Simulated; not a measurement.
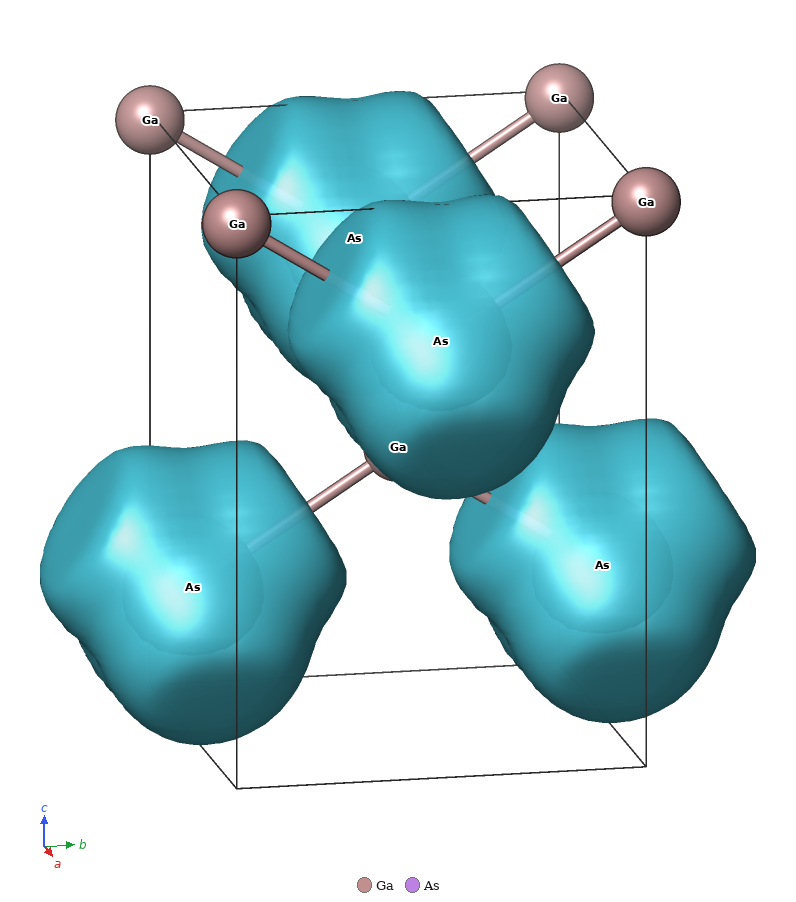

Figure. GaAs. Isosurface of the ELF at 0.55 (cyan), seen slightly off an axis. Core shells and regions of very low density are left out. Sticks mark near contacts.

Space group Imm2; not relaxed (largest force 1.3 eV/Å).

Computed with an electronic-structure code, DFT r2SCAN, scalar-relativistic, plane waves, PAW.

Core electrons are frozen (PAW), and the valence fields are smoothed inside the atomic spheres.

```
Ga As
1.0
     2.83320    2.83320    0.00000
     2.83320   -2.83320    0.00000
     0.00000    0.00000   -5.66641
Ga As
2 2
Direct
  0.00000 0.00000 0.98676
  0.50000 0.50000 0.48676
  0.00000 0.50000 0.76232
  0.50000 0.00000 0.26232
```

Q: Where are the electrons localised?

A: The ELF exceeds this value in two regions on As in which the atom's valence shell and bonds are merged, counted in one cell of 4 atoms. Any copies at cell faces, edges or corners count once.

Values along the shortest contacts:
Ga–As (2.37 Å): the ELF peaks at about 0.80 between the atoms (a covalent bond). Ga–As (2.54 Å): the ELF peaks at about 0.80 between the atoms: a covalent bond.

The r2SCAN single point behind this (2 atoms in its input) took 11 s of wall time on 2 threads of Arm Neoverse V1, with a peak memory of 0.52 GiB. Launch command: `dft run input.yaml --threads 2 --pin off --max-ram 5120MiB --backend cpu --events-out ev --progress --plain --runs-dir out`. The host was shared, and the program was a development build.
